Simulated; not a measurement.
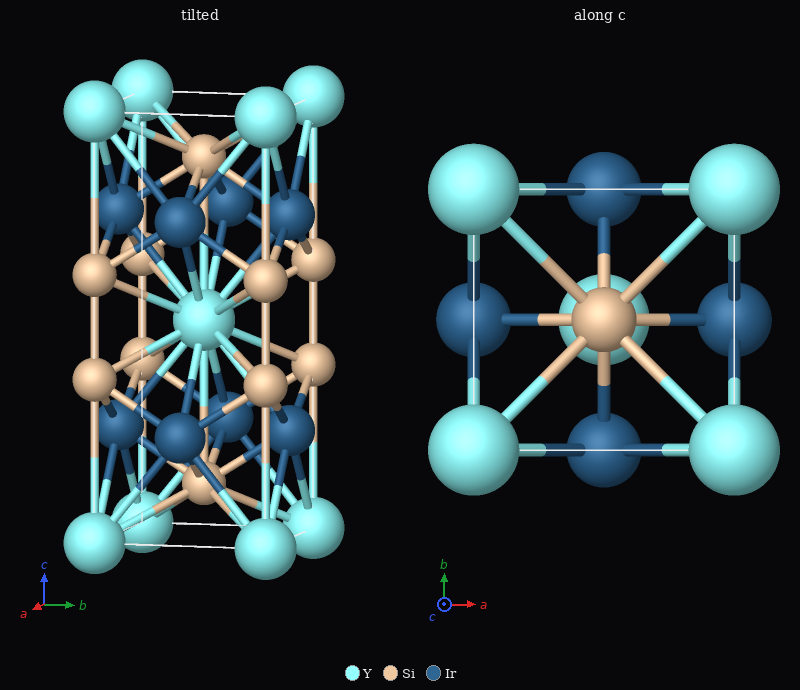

A ball-and-stick rendering, viewed slightly off an axis and along the c axis. Lines trace the edges of the conventional unit cell. Cell: a = 4.08 Å, b = 4.08 Å, c = 9.99 Å, α = 90.00°, β = 90.00°, γ = 90.00°.

The model was built from a structure as deposited in the Crystallography Open Database. Earlier steps of the study may have refined or changed the cell and positions. A calculation with the program used it as input.

### Describe the arrangement of the atoms.

Its composition is YSi$_{2}$Ir$_{2}$. Its lattice is body-centred tetragonal, its space group I4/mmm (No. 139). Prototype: ThCr₂Si₂ type. With Z = 2, the cell contains 2 Y, 4 Si, 4 Ir. Each Y has ten Si and eight Ir (about 3.1 to 3.8 Å to Si, 3.2 Å to Ir). Si is coordinated by five Y, four Ir and one Si (about 3.1 to 3.8 Å to Y, 2.4 Å to Ir, 2.4 Å to Si). Not all metal-metal contacts are counted. The bonds build a three-dimensional framework.

Calculation details: DFT PBE, scalar-relativistic, plane waves, PAW; plane-wave cutoff 420 eV, k-points about 0.18 Å⁻¹ apart, Gaussian smearing of 0.1 eV, no spin polarisation.

### Predict the gap.

A metal: bands cross the Fermi level.

### What net charge does each kind of atom have (Bader)?

Y +1.71 e; Si +0.61 e; Ir -1.46 e.

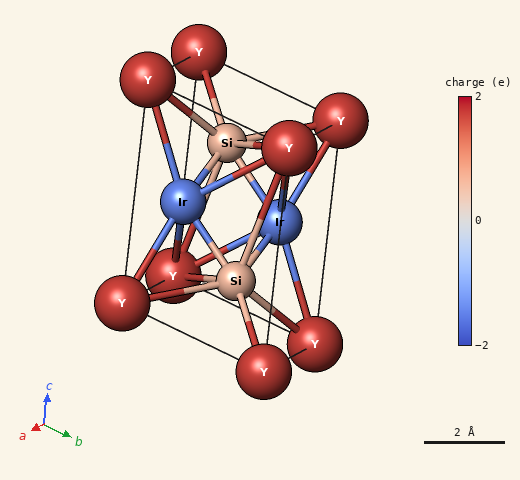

The atoms coloured by those charges. The run's cell of 5 atoms is drawn in a reduced setting, so axes and origin can differ from the first picture.

### Are forces and stress small enough to call this relaxed?

Yes. All forces vanish to within 0.01 eV/Å. The pressure is 0.0 GPa, close to zero.

A run of the PBE single point behind this (5 atoms in its input) took 2.4 min of wall time on one thread of Arm Neoverse V1. Launch command: `dft run input.yaml --threads 1 --pin off --max-ram 2560MiB --backend cpu --events-out ev --progress --plain --runs-dir out`. The host was shared with other jobs. The program was a development build.
